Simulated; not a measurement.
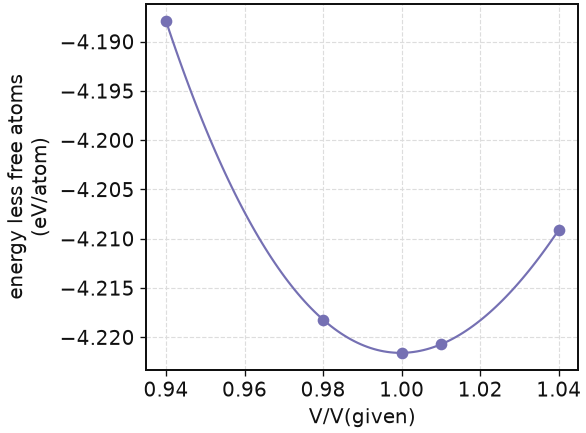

The picture above shows the energy less free atoms against V/V(given) for TlPd₃, space group I4/mmm (No. 139).

Starting cell:
```
CELL_PARAMETERS angstrom
-2.07300 2.07300 3.74850
2.07300 -2.07300 3.74850
2.07300 2.07300 -3.74850
ATOMIC_POSITIONS crystal
Tl 0.00000 0.00000 0.00000
Pd 0.75000 0.25000 0.50000
Pd 0.25000 0.75000 0.50000
Pd 0.50000 0.50000 0.00000
```

How it was computed, with an electronic-structure code: periodic Kohn-Sham DFT of a crystal at fixed atoms, scaled to the stated factor times the given cell; pressure positive in compression, energy less spherical unpolarised free atoms. Level: PBEsol, no spin-orbit coupling.

method all-electron LAPW; relativity scalar; k mesh 12×12×12; occupations Fermi–Dirac; smearing width 0.08 eV; basis error target 1 (meV/atom); nucleus Gaussian.

V(given) is 16.11 Å³/atom.

From this curve and the settings, what does the calculation give for the pressure at the same points?

The pressure falls from 12.0 GPa at V/V(given) 0.94 to −5.9 GPa at 1.04, and changes sign near 1.00.

```json
{"V/V(given)": "0.94", "pressure (GPa)": "12.0"}
{"V/V(given)": "0.98", "pressure (GPa)": "3.5"}
{"V/V(given)": "1.00", "pressure (GPa)": "-0.1"}
{"V/V(given)": "1.01", "pressure (GPa)": "-1.7"}
{"V/V(given)": "1.04", "pressure (GPa)": "-5.9"}
```

Note: no spin-orbit coupling on heavy atoms; shape and atomic fractions are frozen while scaling, which makes layered, chain and framework solids too stiff.

Cost: 5 timed runs behind this (inputs of 4 atoms) took 2.3 to 8.6 min of wall time each (median 2.6 min), on one thread of AMD EPYC 7R43 (Zen 3) or Intel Xeon 6975P-C (Granite Rapids). Launch command: `dft run input.yaml --threads 1 --pin off --max-ram 4096MiB --backend cpu --events-out ev --progress --plain --runs-dir out`. The hosts were shared, so the times are rough. The program was a development build.
